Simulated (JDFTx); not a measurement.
## Geometry relaxation, with input and output: Li$_{2}$O (part 2 of 2)

The same run, continued: Li$_{2}$O (Fm-3m, 3 atoms in the cell); Kohn-Sham DFT of a periodic cell, PBEsol, PseudoDojo-SR-PBEsol-0.4.1-standard, no spin polarisation (JDFTx 1.7.0 (patched build)); cutoff 1142.88 eV, 10×10×10 k-mesh, fermi-dirac of 0.05 eV. The structure derives from a Materials Project entry.

Geometry of the input (Å; fractional positions):
```
0.0000  2.3269  2.3269
2.3269  0.0000  2.3269
2.3269  2.3269  0.0000
O  0.0000  0.0000  0.0000
Li 0.2500  0.2500  0.2500
Li 0.7500  0.7500  0.7500
```

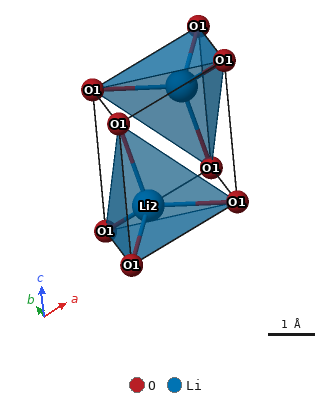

Fig. 1: The geometry at step 2 of the log (polyhedral view of the cell of the calculation, seen slightly off an axis; polyhedra are completed across the faces of the cell; atoms are numbered from 1 in the order of the input).

## Output, continued
```
# Forces in Cartesian coordinates:
force O   0.000000000000000  -0.000000000000000  -0.000000000000000 1
force Li  -0.000000000000000  -0.000000000000000   0.000000000000000 1
force Li  -0.000000000000000  -0.000000000000000   0.000000000000000 1

# Energy components:
   Eewald =      -18.5143037363687242
       EH =        7.4993744746250028
     Eloc =      -22.3361825316432920
      Enl =      -11.6350622388868707
      Exc =       -7.5007738122876173
 Exc_core =        0.4999160495884682
       KE =       21.5693016691526402
-------------------------------------
     Etot =      -30.4177301258203876
       TS =        0.0000000000000003
-------------------------------------
        F =      -30.4177301258203876

LatticeMinimize: Iter:   1  F: -30.417730125820388  |grad|_K:  6.032e-03  alpha:  3.000e+00  linmin: -1.000e+00

#--- Lowdin population analysis ---
# oxidation-state O -1.276
# oxidation-state Li +0.718 +0.718

-------- Electronic minimization -----------
Will mix electronic density at each iteration.
	FillingsUpdate:  mu: +0.221182396  nElectrons: 12.000000
	FillingsUpdate:  mu: +0.235199883  nElectrons: 12.000000
SCF: Cycle:  0   F: -30.417810876122374   dF: -1.663e-02   |Residual|: 1.867e-02   |deigs|: 9.201e-02
	FillingsUpdate:  mu: +0.235279282  nElectrons: 12.000000
SCF: Cycle:  1   F: -30.418137778778945   dF: -3.269e-04   |Residual|: 4.157e-03   |deigs|: 3.260e-03
	FillingsUpdate:  mu: +0.235250649  nElectrons: 12.000000
SCF: Cycle:  2   F: -30.418156339260868   dF: -1.856e-05   |Residual|: 4.317e-04   |deigs|: 6.462e-04
	FillingsUpdate:  mu: +0.235239813  nElectrons: 12.000000
SCF: Cycle:  3   F: -30.418156438680736   dF: -9.942e-08   |Residual|: 2.063e-04   |deigs|: 6.545e-05
	FillingsUpdate:  mu: +0.235233660  nElectrons: 12.000000
SCF: Cycle:  4   F: -30.418156460486870   dF: -2.181e-08   |Residual|: 7.212e-05   |deigs|: 1.923e-05
	FillingsUpdate:  mu: +0.235228701  nElectrons: 12.000000
SCF: Cycle:  5   F: -30.418156462551732   dF: -2.065e-09   |Residual|: 3.277e-05   |deigs|: 9.568e-06
	FillingsUpdate:  mu: +0.235228210  nElectrons: 12.000000
SCF: Cycle:  6   F: -30.418156463979287   dF: -1.428e-09   |Residual|: 1.054e-05   |deigs|: 5.895e-06
	FillingsUpdate:  mu: +0.235227234  nElectrons: 12.000000
SCF: Cycle:  7   F: -30.418156464086096   dF: -1.068e-10   |Residual|: 2.445e-06   |deigs|: 1.239e-06
	FillingsUpdate:  mu: +0.235226868  nElectrons: 12.000000
SCF: Cycle:  8   F: -30.418156464096768   dF: -1.067e-11   |Residual|: 5.658e-07   |deigs|: 1.068e-06
SCF: Converged (|Delta E|<1.000000e-09 for 2 iters).

Setting wave functions to eigenvectors of Hamiltonian
# Lattice vectors:
R =
[            0       4.3233       4.3233  ]
[       4.3233            0       4.3233  ]
[       4.3233       4.3233            0  ]
unit cell volume = 161.613

# Strain tensor in Cartesian coordinates:
[   -0.0167882            0            0  ]
[            0   -0.0167882            0  ]
[            0            0   -0.0167882  ]

# Stress tensor in Cartesian coordinates [Eh/a0^3]:
[ -2.04162e-06            0            0  ]
[            0 -2.04162e-06            0  ]
[            0            0 -2.04162e-06  ]

# Ionic positions in lattice coordinates:
ion O  -0.000000000000000   0.000000000000000   0.000000000000000 1
ion Li   0.250000000000000   0.250000000000000   0.250000000000000 1
ion Li   0.750000000000000   0.750000000000000   0.750000000000000 1

# Forces in Cartesian coordinates:
force O  -0.000000000000000   0.000000000000000   0.000000000000000 1
force Li  -0.000000000000000   0.000000000000000  -0.000000000000000 1
force Li  -0.000000000000000   0.000000000000000   0.000000000000000 1

# Energy components:
   Eewald =      -18.7898877086664307
       EH =        7.3620743012853858
     Eloc =      -21.9510802252360513
      Enl =      -11.6540108867952767
      Exc =       -7.5192821475174352
 Exc_core =        0.4999161006447311
       KE =       21.6341141021883061
-------------------------------------
     Etot =      -30.4181564640967679
       TS =        0.0000000000000003
-------------------------------------
        F =      -30.4181564640967679

LatticeMinimize: Iter:   2  F: -30.418156464096768  |grad|_K:  1.032e-04  alpha:  1.000e+00  linmin:  1.000e+00

#--- Lowdin population analysis ---
# oxidation-state O -1.286
# oxidation-state Li +0.722 +0.722

-------- Electronic minimization -----------
Will mix electronic density at each iteration.
	FillingsUpdate:  mu: +0.235226868  nElectrons: 12.000000
	FillingsUpdate:  mu: +0.235002601  nElectrons: 12.000000
SCF: Cycle:  0   F: -30.418156518822094   dF: -5.127e-06   |Residual|: 2.423e-04   |deigs|: 2.298e-05
	FillingsUpdate:  mu: +0.235001534  nElectrons: 12.000000
SCF: Cycle:  1   F: -30.418156579460959   dF: -6.064e-08   |Residual|: 3.571e-05   |deigs|: 4.315e-05
	FillingsUpdate:  mu: +0.235001999  nElectrons: 12.000000
SCF: Cycle:  2   F: -30.418156582003245   dF: -2.542e-09   |Residual|: 1.029e-05   |deigs|: 6.324e-06
	FillingsUpdate:  mu: +0.235002236  nElectrons: 12.000000
SCF: Cycle:  3   F: -30.418156582135648   dF: -1.324e-10   |Residual|: 5.706e-06   |deigs|: 2.531e-06
	FillingsUpdate:  mu: +0.235002329  nElectrons: 12.000000
SCF: Cycle:  4   F: -30.418156582168720   dF: -3.307e-11   |Residual|: 5.430e-07   |deigs|: 1.059e-06
SCF: Converged (|Delta E|<1.000000e-09 for 2 iters).

Setting wave functions to eigenvectors of Hamiltonian
# Lattice vectors:
R =
[            0       4.3243       4.3243  ]
[       4.3243            0       4.3243  ]
[       4.3243       4.3243            0  ]
unit cell volume = 161.725

# Strain tensor in Cartesian coordinates:
[   -0.0165601            0            0  ]
[            0   -0.0165601            0  ]
[            0            0   -0.0165601  ]

# Stress tensor in Cartesian coordinates [Eh/a0^3]:
[ -5.87379e-08            0            0  ]
[            0 -5.87379e-08            0  ]
[            0            0 -5.87379e-08  ]

# Ionic positions in lattice coordinates:
ion O  -0.000000000000000   0.000000000000000   0.000000000000000 1
ion Li   0.250000000000000   0.250000000000000   0.250000000000000 1
ion Li   0.750000000000000   0.750000000000000   0.750000000000000 1

# Forces in Cartesian coordinates:
force O   0.000000000000000  -0.000000000000000   0.000000000000000 1
force Li  -0.000000000000000   0.000000000000000  -0.000000000000000 1
force Li  -0.000000000000000  -0.000000000000000  -0.000000000000000 1

# Energy components:
   Eewald =      -18.7855307540280982
       EH =        7.3642269356296408
     Eloc =      -21.9571462914951105
      Enl =      -11.6537067887222960
      Exc =       -7.5189865103161972
 Exc_core =        0.4999161020659316
       KE =       21.6330707246974043
-------------------------------------
     Etot =      -30.4181565821687201
       TS =        0.0000000000000003
-------------------------------------
        F =      -30.4181565821687201

LatticeMinimize: Iter:   3  F: -30.418156582168720  |grad|_K:  2.970e-06  alpha:  1.000e+00  linmin: -1.000e+00

#--- Lowdin population analysis ---
# oxidation-state O -1.286
# oxidation-state Li +0.722 +0.722

-------- Electronic minimization -----------
Will mix electronic density at each iteration.
	FillingsUpdate:  mu: +0.235002329  nElectrons: 12.000000
	FillingsUpdate:  mu: +0.234996342  nElectrons: 12.000000
SCF: Cycle:  0   F: -30.418156581663020   dF: -3.205e-09   |Residual|: 2.657e-06   |deigs|: 8.827e-07
	FillingsUpdate:  mu: +0.234996268  nElectrons: 12.000000
SCF: Cycle:  1   F: -30.418156582265983   dF: -6.030e-10   |Residual|: 2.910e-06   |deigs|: 1.675e-06
	FillingsUpdate:  mu: +0.234996273  nElectrons: 12.000000
SCF: Cycle:  2   F: -30.418156582272101   dF: -6.118e-12   |Residual|: 2.219e-06   |deigs|: 1.120e-06
SCF: Converged (|Delta E|<1.000000e-09 for 2 iters).

Setting wave functions to eigenvectors of Hamiltonian
# Lattice vectors:
R =
[            0      4.32433      4.32433  ]
[      4.32433            0      4.32433  ]
[      4.32433      4.32433            0  ]
unit cell volume = 161.728

# Strain tensor in Cartesian coordinates:
[   -0.0165539            0            0  ]
[            0   -0.0165539            0  ]
[            0            0   -0.0165539  ]

# Stress tensor in Cartesian coordinates [Eh/a0^3]:
[ -3.61417e-08            0            0  ]
[            0 -3.61417e-08            0  ]
[            0            0 -3.61417e-08  ]

# Ionic positions in lattice coordinates:
ion O  -0.000000000000000   0.000000000000000  -0.000000000000000 1
ion Li   0.250000000000000   0.250000000000000   0.250000000000000 1
ion Li   0.750000000000000   0.750000000000000   0.750000000000000 1

# Forces in Cartesian coordinates:
force O   0.000000000000000   0.000000000000000   0.000000000000000 1
force Li  -0.000000000000000   0.000000000000000  -0.000000000000000 1
force Li   0.000000000000000  -0.000000000000000   0.000000000000000 1

# Energy components:
   Eewald =      -18.7854126057109276
       EH =        7.3642793387233079
     Eloc =      -21.9573012604098707
      Enl =      -11.6536967075420019
      Exc =       -7.5189769781453091
 Exc_core =        0.4999161020950422
       KE =       21.6330355287176594
-------------------------------------
     Etot =      -30.4181565822721005
       TS =        0.0000000000000003
-------------------------------------
        F =      -30.4181565822721005

LatticeMinimize: Iter:   4  F: -30.418156582272101  |grad|_K:  1.827e-06  alpha:  1.000e+00  linmin: -1.000e+00
LatticeMinimize: Converged (|Delta F|<1.000000e-06 for 2 iters).

#--- Lowdin population analysis ---
# oxidation-state O -1.286
# oxidation-state Li +0.722 +0.722

Dumping 'run.eigStats' ...
	eMin: -1.446360 at state 0 ( [ +0.000000 +0.000000 +0.000000 ] spin 0 )
	HOMO: +0.105632 at state 0 ( [ +0.000000 +0.000000 +0.000000 ] spin 0 )
	mu  : +0.234996
	LUMO: +0.285838 at state 30 ( [ +0.000000 +0.500000 +0.500000 ] spin 0 )
	eMax: +0.811005 at state 0 ( [ +0.000000 +0.000000 +0.000000 ] spin 0 )
	HOMO-LUMO gap: +0.180206
	Optical gap  : +0.197765 at state 0 ( [ +0.000000 +0.000000 +0.000000 ] spin 0 )
Done!
```

## Trajectory as extended XYZ (Å, eV, eV/Å), 5 frames, from step=0 to step=4
```
3
Lattice="0.0000 2.3269 2.3269 2.3269 0.0000 2.3269 2.3269 2.3269 0.0000" Properties=species:S:1:pos:R:3:forces:R:3 step=0 energy=-827.70497
O     0.0000    0.0000    0.0000    0.0000   0.0000   0.0000
Li    1.1634    1.1634    1.1634    0.0000   0.0000   0.0000
Li    3.4903    3.4903    3.4903    0.0000   0.0000   0.0000
3
Lattice="0.0000 2.3218 2.3218 2.3218 0.0000 2.3218 2.3218 2.3218 0.0000" Properties=species:S:1:pos:R:3:forces:R:3 step=1 energy=-827.70860
O     0.0000    0.0000    0.0000    0.0000   0.0000   0.0000
Li    1.1609    1.1609    1.1609    0.0000   0.0000   0.0000
Li    3.4828    3.4828    3.4828    0.0000   0.0000   0.0000
3
Lattice="0.0000 2.2878 2.2878 2.2878 0.0000 2.2878 2.2878 2.2878 0.0000" Properties=species:S:1:pos:R:3:forces:R:3 step=2 energy=-827.72020
O     0.0000    0.0000    0.0000    0.0000   0.0000   0.0000
Li    1.1439    1.1439    1.1439    0.0000   0.0000   0.0000
Li    3.4317    3.4317    3.4317    0.0000   0.0000   0.0000
3
Lattice="0.0000 2.2883 2.2883 2.2883 0.0000 2.2883 2.2883 2.2883 0.0000" Properties=species:S:1:pos:R:3:forces:R:3 step=3 energy=-827.72021
O     0.0000    0.0000    0.0000    0.0000   0.0000   0.0000
Li    1.1442    1.1442    1.1442    0.0000   0.0000   0.0000
Li    3.4325    3.4325    3.4325    0.0000   0.0000   0.0000
3
Lattice="0.0000 2.2883 2.2883 2.2883 0.0000 2.2883 2.2883 2.2883 0.0000" Properties=species:S:1:pos:R:3:forces:R:3 step=4 energy=-827.72021
O     0.0000    0.0000    0.0000    0.0000   0.0000   0.0000
Li    1.1442    1.1442    1.1442    0.0000   0.0000   0.0000
Li    3.4325    3.4325    3.4325    0.0000   0.0000   0.0000
```

## Key numbers

```json
{"quantity": "outcome", "value": "converged"}
{"quantity": "space group (tolerance 0.01 Å)", "value": "Fm-3m (225)"}
{"quantity": "electrons treated", "value": "12"}
{"quantity": "free energy", "value": "−827.7202 eV"}
{"quantity": "gap on the k-point mesh", "value": "4.90 eV"}
{"quantity": "pressure", "value": "0.00 GPa"}
{"quantity": "final volume", "value": "23.97 Å³"}
{"quantity": "largest force (length of the vector) at the end", "value": "under 0.001 eV/Å"}
{"quantity": "final cell", "value": "a = 3.236 Å, b = 3.236 Å, c = 3.236 Å, α = 60.00°, β = 60.00°, γ = 60.00°"}
{"quantity": "hardware", "value": "1 thread of Arm Neoverse V1, 24 GiB of memory available, shared host"}
{"quantity": "wall time", "value": "2.9 min"}
{"quantity": "peak memory", "value": "0.11 GiB"}
```
